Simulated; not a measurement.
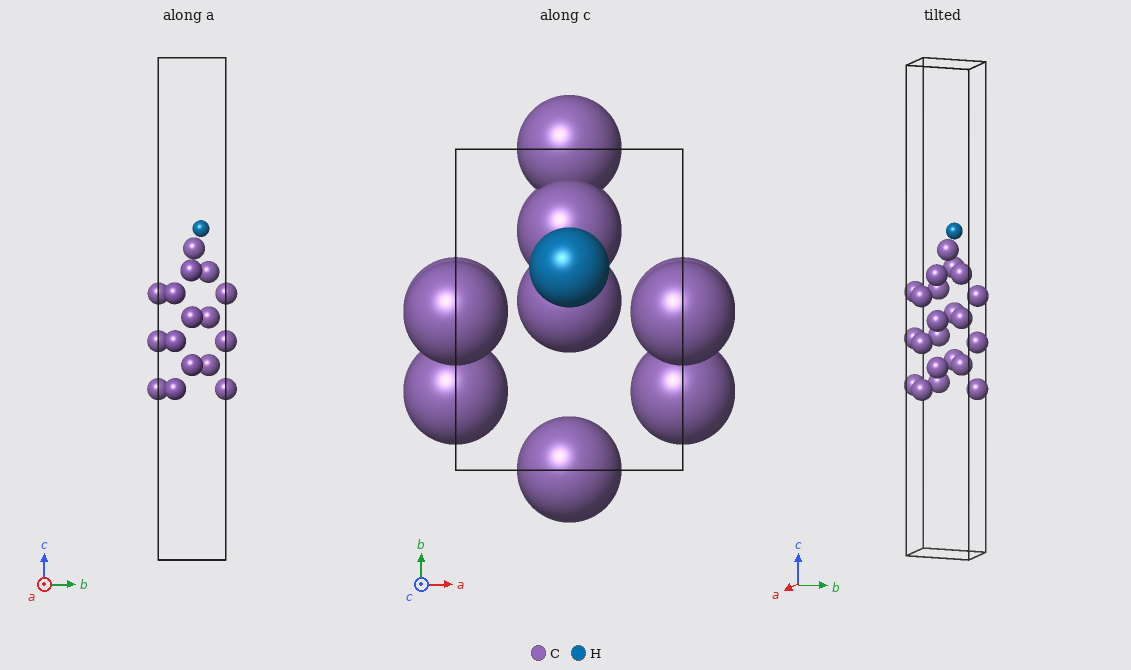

The figure gives a spheres-only picture of the atoms, viewed along the a axis, along the c axis and slightly off an axis. Thin lines show the simulation cell, with boundary atoms drawn in all their periodic places.

Describe the crystal.

- The structure is one of HC$_{13}$.
- One cell contains 1 H, 13 C, 14 atoms in all.

Provenance: a structure based on an entry of the Crystallography Open Database, from which, or from its relaxed cell, a slab was cut and an adsorbate added. The atoms were relaxed in a fixed cell with DFT PBEsol, scalar-relativistic, plane waves, PAW, but for six held in place.

Some atoms or directions were held in place while the rest relaxed, and force components of up to 4.0 eV/Å remain.

The PBEsol relaxation behind this (14 atoms in its input) needed 12 min of wall time on one thread (processor not recorded). The program was a development build.
